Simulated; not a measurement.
# ErAl2Ge2 (P-3m1): single point with PBE

Aim: the single point of ErAl2Ge2 with PBE.

Everything below comes from runs of the program. Logs are shortened: lines on timing, memory, paths and dates and some standing lists are left out, and cuts for length are marked.

## 1. The crystal as given

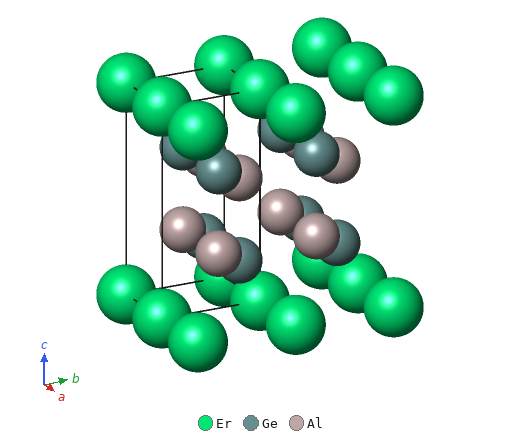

The structure, seen slightly off an axis (erbium green, germanium teal, aluminium light grey).

The cell is a database's computed one.

## 2. Single point, PBE, collinear spin, ferromagnetic start

input.yaml

```yaml
crystal:
  lattice:
    - [4.2222385088, 0.0, 0.0]
    - [-2.1111192544, 3.6565658095, 0.0]
    - [0.0, 0.0, 6.56608415]
  atoms:
    - { symbol: Er, position: [0.0, 0.0, 0.0], spin: 4.5 }
    - { symbol: Ge, position: [0.3333333333, 0.6666666667, 0.25666414] }
    - { symbol: Ge, position: [0.6666666667, 0.3333333333, 0.74333586] }
    - { symbol: Al, position: [0.3333333333, 0.6666666667, 0.64592182] }
    - { symbol: Al, position: [0.6666666667, 0.3333333333, 0.35407818] }
hamiltonian:
  xc: pbe
  pseudopotentials: { kind: paw }
magnetization:
  spin_polarized: true
kpoints:
  mp_grid: { grid: [7, 7, 4] }
scf:
  occupations: { method: fermi_dirac, width: 0.05 }
output:
  forces: true
  stress: true
  eigenvalues: true
```

Potentials or basis: built-in PAW.

Run with:

```console
> dft run input.yaml --threads 2 --pin off --max-ram 5120MiB --backend cpu --events-out ev --progress --plain --runs-dir out
```

What it wrote:

```text
Warning: where an SCF of this run starts from atoms to list the orders of its open shells, Er (site 0, from 0) starts with 2.52 μB on its 4f shell and 0.52 μB on its 5d shell, in the place of the 4.50 μB that the deck gives it: its open shells can hold no more by Hund's first rule. To start from spheres of the given moment, type scf.initial_density.shell_occupations: []
Warning: RAYON_NUM_THREADS=2 ignored (pool sized by the plan → 2); use --threads N
Engine: dft, x86_64-unknown-linux-gnu
Pseudopotentials: kind: paw
Pseudopotential: Er, paw, valence charge 22, recommended cutoff 420 eV (normal), Er.paw
Pseudopotential: Ge, paw, valence charge 14, recommended cutoff 420 eV (normal), Ge.paw
Pseudopotential: Al, paw, valence charge 3, recommended cutoff 420 eV (normal), Al.paw
Functional definition: PBE
  parameter kappa = 0.804
  parameter beta = 0.06672455060314922
  exchange = pbe_x(kappa = kappa, mu = beta*pi^2/3)
  correlation = pbe_c(beta = beta)
Crystal: 5 atoms, lattice volume = 101.373 Å³
Basis set: ecut = 420 eV, 1971 PW (Γ), exchange–correlation on 60×60×90 points (8 copies of the dense FFT grid, shifted against one another)
Bands: 37, of which v1, the nominal top of the filled ones, is band 28 counted from 1 (27 counted from 0)
Symmetry: 12 space group operations
Space group: P-3m1 (ITA 164), of the structure as read, at distance tolerance 4.7e-5 Å
Magnetic group: BNS 164.85 (UNI 1315), of the structure as read, at distance tolerance 4.7e-5 Å
k-points: 28 of 196
Non-local potential: Er, projectors of the file, l = 0: 3, l = 1: 2, l = 2: 2, l = 3: 3
Non-local potential: Ge, projectors of the file, l = 0: 2, l = 1: 2, l = 2: 3, l = 3: 1
Non-local potential: Al, projectors of the file, l = 0: 2, l = 1: 2, l = 2: 1
PAW form: soft (Blöchl's): semilocal exchange-correlation on the pseudo side does not see the compensation charge
PAW one-centre angular grid: Er, 590 points (default); XC on 64 Gauss nodes
PAW one-centre angular grid: Ge, 590 points (default); XC on 64 Gauss nodes
PAW one-centre angular grid: Al, 110 points (default); XC on 64 Gauss nodes
Initial density: superposition of atomic densities (chi_scale 0.1, normalization cell, long waves kept (reshape's long-wave potential 0.03 eV rms))
Starting moments: Σ|m| = 4.5 μB on 1 of 5 sites
Initial wavefunctions: pseudopotential atomic-orbital guess
[... 88 lines left out ...]
SCF iter   2: F=—  HF=-21754.272858 eV  |F-HF|=—  |Δ(HF+E_count)|=   1.91e-5  Δρ=1.04e-4 (↑3.75e-5 ↓1.04e-4)  dr2=1.58e-5  dr2_m=2.77e-6  M=2.463 μB ∫|m|=2.541 μB  ethr=1.79e-6  ⟨swp⟩=1.9  Hψ=30900  notcnv=0
SCF iter   3: F=—  HF=-21754.272864 eV  |F-HF|=—  |Δ(HF+E_count)|=   6.78e-6  Δρ=1.22e-4 (↑1.43e-5 ↓1.22e-4)  dr2=2.35e-5  dr2_m=2.99e-6  M=2.463 μB ∫|m|=2.541 μB  ethr=8.38e-8  ⟨swp⟩=2.0  Hψ=17854  notcnv=0
SCF iter   4: F=—  HF=-21754.272877 eV  |F-HF|=—  |Δ(HF+E_count)|=   1.23e-5  Δρ=2.47e-5 (↑2.80e-6 ↓2.47e-5)  dr2=1.02e-6  dr2_m=1.21e-7  M=2.462 μB ∫|m|=2.539 μB  ethr=7.07e-8  ⟨swp⟩=1.0  Hψ=15444  notcnv=0
SCF iter   5: F=-21754.272877 eV  HF=-21754.272877 eV  |F-HF|=1.34e-8  |Δ(HF+E_count)|=   6.33e-8  Δρ=2.70e-6 (↑3.66e-7 ↓2.70e-6)  dr2=1.25e-8  dr2_m=1.53e-9  M=2.462 μB ∫|m|=2.540 μB  ethr=1.79e-10  ⟨swp⟩=1.5  Hψ=15908  notcnv=0
an SCF along what the orbitals of the run's state read of its open shells (or to have them read: on a GPU, or by another smearing), with 10 of the crystal's symmetry operations given up (99 k-points in place of 28), reached no lower state that the run goes on to. This is no proof of a minimum
SCF converged after 40 iterations
Magnetization: 2.4621 μB (29.2311 up, 26.7689 down)
Absolute magnetization: 2.5360 μB (∫|ρ↑−ρ↓|, with the PAW one-centre terms)
Spin contamination: 0.0493 ħ² per cell (⟨S²⟩ above its minimum at these occupations)
Per-site moments (μB) at R_I (Å): [(2.484997842704511, 1.2224620895521976), (-0.0020167889568083546, 1.039594744353754), (-0.002016788956808191, 1.039594744353754), (-0.003937808264331731, 1.039594744353754), (-0.00393780826433211, 1.039594744353754)]
Free energy (F): -21754.272877 eV
Harris-Foulkes:  -21754.272877 eV  (|F-HF|=2.00e-10)
Internal energy: -21754.207960 eV  (E = F + TS)
E sigma→0 (E₀):  -21754.240418 eV
Entropy (-TS):   -0.064916 eV (-12.983 meV/atom)
Fermi energy:    10.564247 eV
--- Per-component energies (eV) ---
  E_band       = -233.496346
  E_kinetic    = 650.217709
  E_local      = -10397.043694  (includes V_loc(G=0)·N_el)
  E_nonlocal   = 1530.522822
  E_hartree    = 4584.771544
  E_xc         = -428.376841
  E_vxc        = -418.714458  (∫ρ·V_xc dr)
  E_paw        = -12103.876772  (= ΣΔE_a)
  E_vpaw       = -768.021835  (= ΣTr[D̂ρ^β])
  E_aug_tail   = 0.000580  (compensation charges beyond the density's cutoff)
  E_ewald      = -5590.423307
  E_smearing   = -0.064916  (= −TS)
  E_closure    = -0.000000  (closes the sum)
  Σ components = -21754.272877   (vs F -21754.272877, Δ=0.00e0)
--- Forces (eV/Å), atoms counted from 1 ---
  atom   1  Er     0.00000000     0.00000000     0.00000000
  atom   2  Ge    -0.00636574    -0.00367526    -0.20278345
  atom   3  Ge     0.00636574     0.00367526     0.20278345
  atom   4  Al     0.00687199     0.00396754    -0.06391082
  atom   5  Al    -0.00687199    -0.00396754     0.06391082
  max |Σ_I F_I| component: 2.78e-17 eV/Å
--- Stress (GPa, compression-positive) ---
        2.855189       0.014340      -0.061866
        0.014340       2.838630      -0.035718
       -0.061882      -0.035727       4.642086
  P = ⅓ Tr σ = 3.4453 GPa (34.453 kbar)
--- Band table (eV; the first three rows and the last of 120) ---
  k-point 0 ↑: bands = ["-39.0289", "-13.7573", "-13.7559", "-13.7220", "-13.7218", "-13.7097", "-13.7009", "-13.6901", "-13.6899", "-13.6891", "-13.6889", "-13.1962", "-13.0708", "-13.0519", "-1.0317", "1.3274", "4.7435", "7.5378", "7.5891", "7.5923", "8.2539", "8.2542", "8.2887", "8.3662", "8.3760", "8.4080", "9.9229", "10.4800", "10.4917", "11.5602", "11.8738", "11.8753", "11.8764", "12.5309", "12.8367", "12.8370", "12.9744"]
  k-point 1 ↑: bands = ["-39.0289", "-13.7588", "-13.7575", "-13.7208", "-13.7206", "-13.7093", "-13.7011", "-13.6897", "-13.6895", "-13.6890", "-13.6889", "-13.1968", "-13.0710", "-13.0520", "-0.8544", "0.8429", "5.5578", "7.5392", "7.5749", "7.5880", "8.2386", "8.3512", "8.3660", "8.3886", "8.5004", "8.5026", "9.4616", "9.8788", "9.8899", "10.3204", "11.6649", "11.6651", "11.8638", "13.2506", "13.2512", "13.9365", "14.0306"]
  k-point 2 ↑: bands = ["-39.0289", "-13.7603", "-13.7589", "-13.7196", "-13.7195", "-13.7089", "-13.7013", "-13.6892", "-13.6892", "-13.6890", "-13.6889", "-13.1974", "-13.0711", "-13.0521", "-0.5657", "0.3169", "6.8535", "7.5637", "7.5740", "7.6969", "7.7665", "8.2654", "8.3636", "8.3947", "8.3980", "8.9794", "8.9805", "9.1253", "9.1509", "10.3019", "11.4544", "11.4548", "11.6750", "14.2598", "14.2600", "14.4268", "14.8867"]
  k-point 59 ↓: bands = ["-37.9416", "-13.7381", "-13.7297", "-13.7212", "-13.7198", "-13.6999", "-13.6997", "-13.6938", "-13.6926", "-13.6893", "-13.6887", "-12.4505", "-12.4014", "-12.3582", "0.8674", "1.6328", "4.3572", "4.4921", "6.7176", "7.6881", "8.2617", "9.1235", "9.5579", "9.5608", "9.6292", "9.7904", "10.5856", "10.6065", "10.6582", "11.0673", "11.8920", "12.1236", "13.3696", "13.9690", "14.4838", "14.8892", "16.6052"]
```

Wall time 6.8 min (2 threads of Intel Xeon at 2.70GHz, shared host); peak memory 1.9 GiB.

What came out:

```yaml
Free_energy: -21754.2729 eV
Pressure: 3.4 GPa
Band_gap_on_the_k_mesh: none (metal or under the smearing width)
Net_moment: 2.46 μB per cell
Absolute_moment: 2.54 μB per cell
Site_moments: Er +2.48; Ge -0.00; Al -0.00 μB
```

Levels at points of the mesh, in eV from the Fermi level:
Spin up:
| k point | band 25 | band 26 | band 27 | band 28 | band 29 | band 30 | band 31 | band 32 | band 33 | band 34 |
| --- | --- | --- | --- | --- | --- | --- | --- | --- | --- | --- |
| (0.00, 0.00, 0.00) | -2.19 | -2.16 | -0.64 | -0.08 | -0.07 | 1.00 | 1.31 | 1.31 | 1.31 | 1.97 |
| (0.00, 0.00, -0.50) | -2.17 | -1.58 | -1.58 | -1.44 | -1.41 | -0.26 | 0.89 | 0.89 | 1.11 | 3.70 |
Spin down:
```csv
k point,band 23,band 24,band 25,band 26,band 27,band 28,band 29,band 30
"(0.00, 0.00, 0.00)",-0.99,-0.73,-0.41,-0.34,-0.04,0.38,0.50,1.29
"(0.00, 0.00, -0.50)",-1.00,-1.00,-0.91,-0.87,-0.25,0.01,0.14,0.18
```

Caveat: the magnetic or orbital state may not be the lowest; spin-orbit coupling is left out, which moves the levels of the heavy elements; without U or exact exchange the open f shell lies at the Fermi level, which spoils levels, moments and volumes. The state reached can hang on the start; a lower one may exist.
